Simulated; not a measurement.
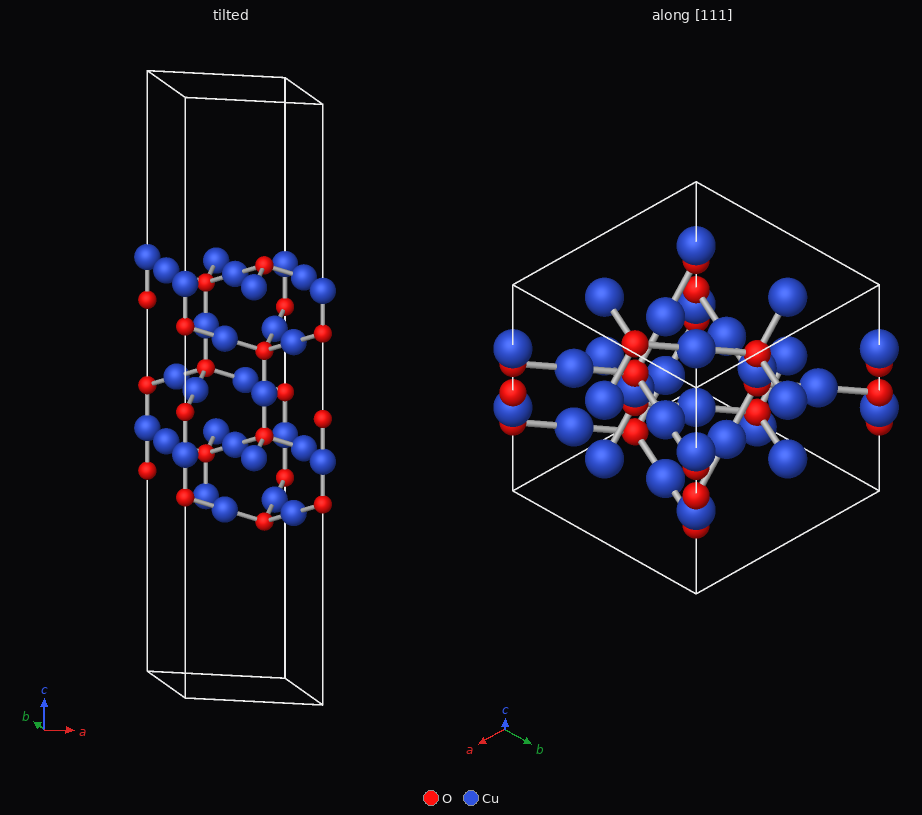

The image is a ball-and-stick drawing of a crystal, viewed slightly off an axis and along [111]. The lines enclose the simulation cell; boundary atoms appear with their images.

In words:

The stoichiometry is Cu$_{2}$O. In the cell are 20 Cu, 10 O, which makes 10 formula units. Coordination numbers (contacts within bonding distance): Cu 1 to 2 (mean 1.9) and O 3 to 4 (mean 3.8). The contacts within bonding distance build Cu11O6 and Cu9O4 layers parallel to (001).

The model was built from a structure based on an entry of the Materials Project, from which, or from its relaxed cell, a slab was cut. Earlier steps of the study may have refined or changed the cell and positions. It was run through an electronic-structure code as a DFT input.

At this level of theory the cell isn't at rest (forces up to 0.7 eV/Å), so its distances can differ from those at equilibrium, the more so the softer the solid.

Time and hardware: the PBE single point behind this (30 atoms in its input) took 50 s on 8 threads of Arm Neoverse V2, with a peak memory of 5.9 GiB. The host was shared, so the time is rough. The program was a development build.
